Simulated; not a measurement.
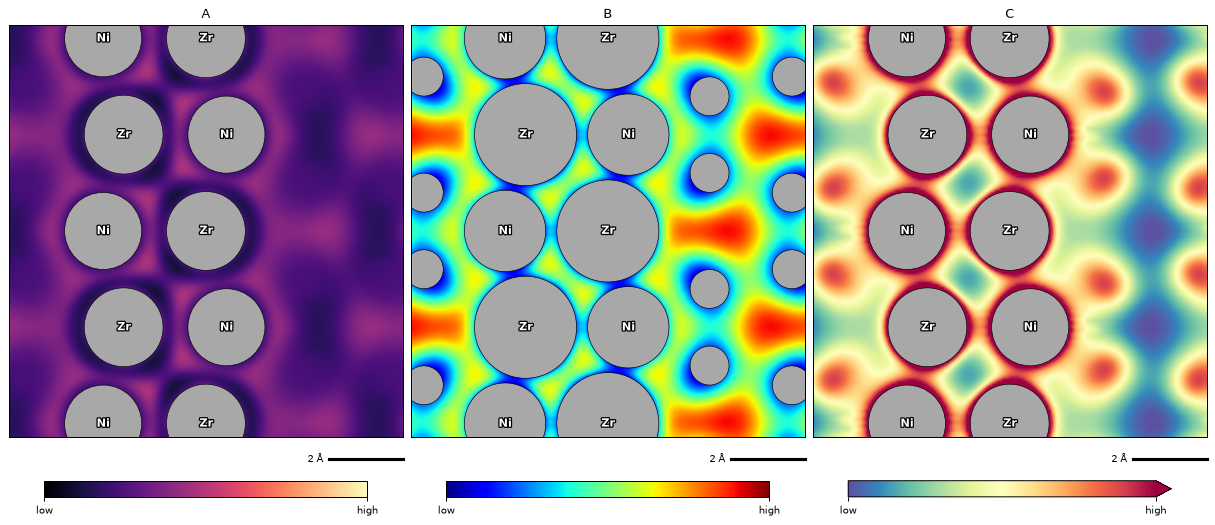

ZrNi: 3 fields on the (101) plane of the conventional cell, with unlabelled colour scales. Grey discs cover the atomic cores.

Space group Cmcm; changed on purpose from its base cell (volume × 1.03, shape and atoms relaxed); computed pressure about −4 GPa in this cell; computed without spin polarisation.

The calculation used DFT PBEsol, scalar-relativistic, plane waves, PAW.

> The panels show electron localisation function, electrostatic potential energy of an electron and valence pseudo-density in some order. Assign them.

Panel A: electron localisation function. Panel B: electrostatic potential energy of an electron (low next to the atoms, rising into the space between them). Panel C: valence pseudo-density. From the grid: Zr–Ni (2.67 Å): ρ at the midpoint is about 0.3 e/Å³; the ELF is about 0.25 at the midpoint (no shared electron pair shows on this line).
